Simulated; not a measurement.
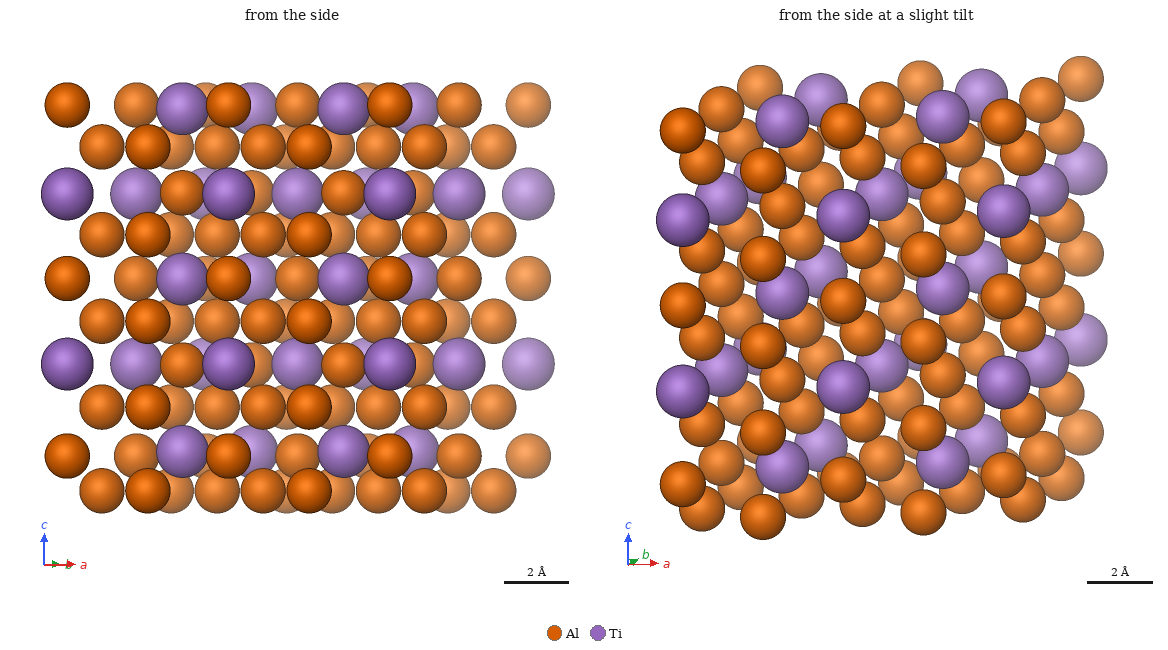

A spheres-only picture of a periodic slab, seen from the side and from the side at a slight tilt. The surface normal points up in side views; the vacuum is left out. 2×2 cells are drawn in the plane, with atoms at the edges repeated.

The cell holds 5 Ti, 15 Al. The slab was cut from bulk TiAl3 (I4/mmm).

> What is exposed at the top and at the bottom?

The top face ends in Al and Ti, the bottom face in Al. The faces differ, so the slab can carry a dipole.

> How far apart are the outermost atoms along the normal?

About 12 Å from the lowest to the highest atom.

> Count the planes and say what each contains, starting at the top.

Ten planes: TiAl / Al / TiAl / Al / TiAl / Al / TiAl / Al / TiAl / Al.

> Index the surface.

(1 1 0).

The numbers come from DFT r2SCAN, scalar-relativistic, plane waves, PAW, using plane waves up to 500 eV, k-point mesh 8×8×1, Gaussian smearing of 0.1 eV, no spin polarisation.

> Give the work function of each face.

4.14 eV at the top and 4.24 eV at the bottom.

The structure was taken from a structure based on an entry of the Materials Project, from which, or from its relaxed cell, a slab was cut. The atoms were relaxed in a fixed cell with the program, DFT r2SCAN, scalar-relativistic, plane waves, PAW.

Cost: the r2SCAN relaxation behind this (20 atoms in its input) took 11 min on 2 threads of AMD EPYC 7R43 (Zen 3), with a peak memory of 2.9 GiB. Launch command: `dft run input.yaml --threads 2 --pin off --max-ram 5120MiB --backend cpu --events-out ev --progress --plain --runs-dir out`. The host was shared with other jobs. The program was a development build.
